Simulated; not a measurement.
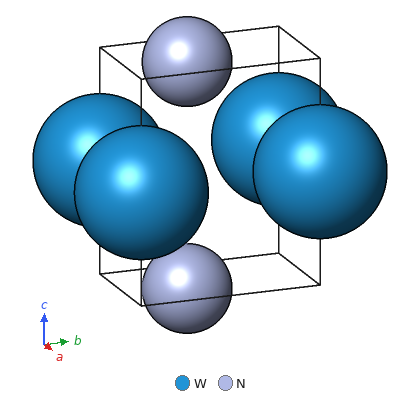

WN, space group P-6m2 (No. 187), a = 2.890 Å, b = 2.890 Å, c = 2.830 Å, α = 90.00°, β = 90.00°, γ = 120.00°. Source: a calculation's input that goes back to an entry of the Crystallography Open Database (an earlier step may have relaxed or displaced it). Forms under 0.4 % of the area are left out. Forms are taken in the Laue class: a face and its opposite count as one form.

Which faces does the BFDH rule predict for this crystal?

The forms computed, by share of the surface:

```json
{"form": "{100}", "faces": "6", "d (Å)": "2.503", "share of area (%)": "63.9"}
{"form": "{001}", "faces": "2", "d (Å)": "2.830", "share of area (%)": "36.1"}
```

The crystal is roughly equant (blocky). Widths along a, b and c stand as 1.00 : 1.00 : 0.77.

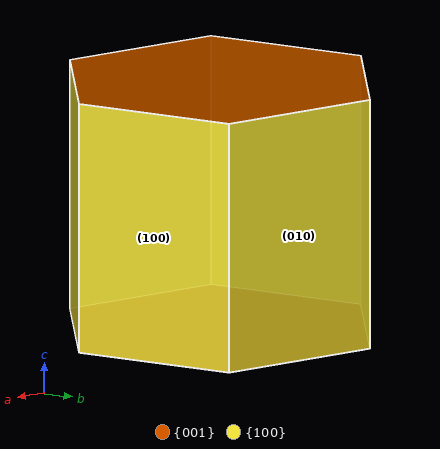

The computed shape, faces indexed. The rule is geometric and ignores bonding and growth conditions.

Run time: the run behind this (2 atoms in its input) needed 2.1 min on one thread (processor not recorded). The program was a development build.
